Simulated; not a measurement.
System: substitution (removed P, added C) in InP.

Structure:
```yaml
crystal:
  lattice:
    - [0.00000, 2.97990, 2.97990]
    - [2.97990, 0.00000, 2.97990]
    - [2.97990, 2.97990, 0.00000]
  atoms:
    - { symbol: In, position: [0.00000, 0.00000, 0.00000] }
    - { symbol: P, position: [0.75000, 0.75000, 0.75000] }
```

How it was computed, with an electronic-structure code: charge states of a point defect in a periodic supercell, each relaxed, energies over the elements' standard states with the Fermi level at the host's valence band top, point-charge and potential alignment terms added, no band filling term, levels over that top; plane waves with PAW datasets; energies extrapolated to zero smearing. Level: PBE, allowed.

```json
{"setting": "host atoms in supercell", "value": "54"}
{"setting": "wave cutoff", "value": "420 eV"}
{"setting": "k mesh", "value": "2×2×2"}
{"setting": "occupations", "value": "Gaussian"}
{"setting": "smearing width", "value": "0.02 eV"}
{"setting": "k shift", "value": "(0, 0, 0) (mesh steps)"}
{"setting": "start displacement", "value": "0.06 Å"}
{"setting": "defect kind", "value": "substitution"}
{"setting": "removed element", "value": "P"}
{"setting": "added element", "value": "C"}
{"setting": "defect place", "value": "(0.75, 0.75, 0.75) (fraction of the host cell vector)"}
{"setting": "host gap", "value": "0.442 eV"}
{"setting": "static dielectric xx yy zz", "value": "(15.08, 15.08, 15.08)"}
```

Predict the formation energy of each charge state against the Fermi level.

The stable charge changes at 0.09 eV (0/−1) above the valence band top. Of the charges run, the lowest is 0 at the valence band top, −1 at mid-gap and −1 at the conduction band bottom, 0.44 eV higher. With the Fermi level at mid-gap the formation energy is 3.4 eV against the elements' standard states.

| charge | formation energy with the Fermi level at the valence band top (eV) |
| --- | --- |
| 0 | 3.52 |
| −1 | 3.61 |

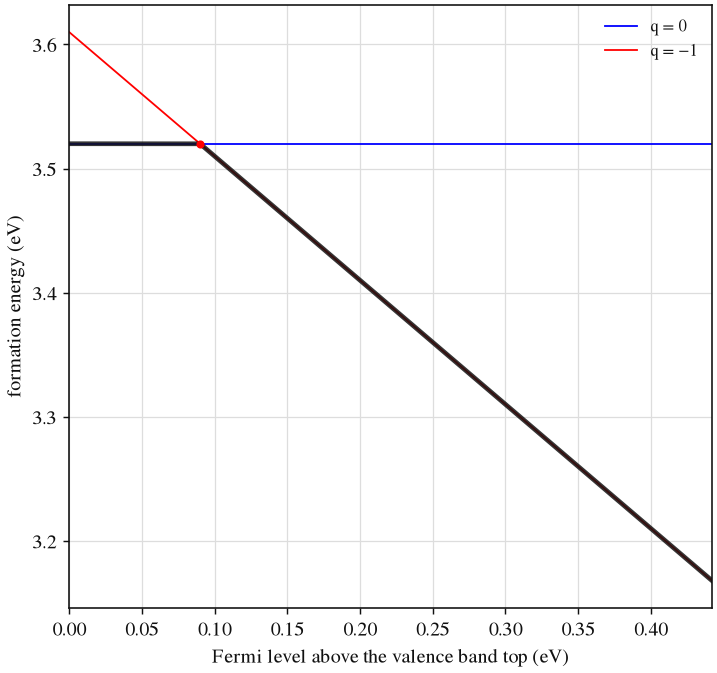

The thick line follows the lowest charge state; the axis spans the host's computed gap.

Note: a crossing between the sampled k points may be missed; charged cell in a neutralising background; coarse k mesh; narrow smearing for a metal; random start near the defect, other minima possible; small supercell; starting moments lost.

Wall-clock times with 54 atoms in the input: PBE single point, 12 s; PBE relaxation (2 runs), 80 s to 8.5 min each. They ran on 8 threads of Intel Xeon Platinum 8488C (Sapphire Rapids). Launch command: `dft run input.yaml --threads 8 --pin off --max-ram 20480MiB --backend cpu --events-out ev --progress --plain --runs-dir out`. The times give a sense of scale, and aren't a controlled comparison. The machines were shared with other jobs. The program was a development build.
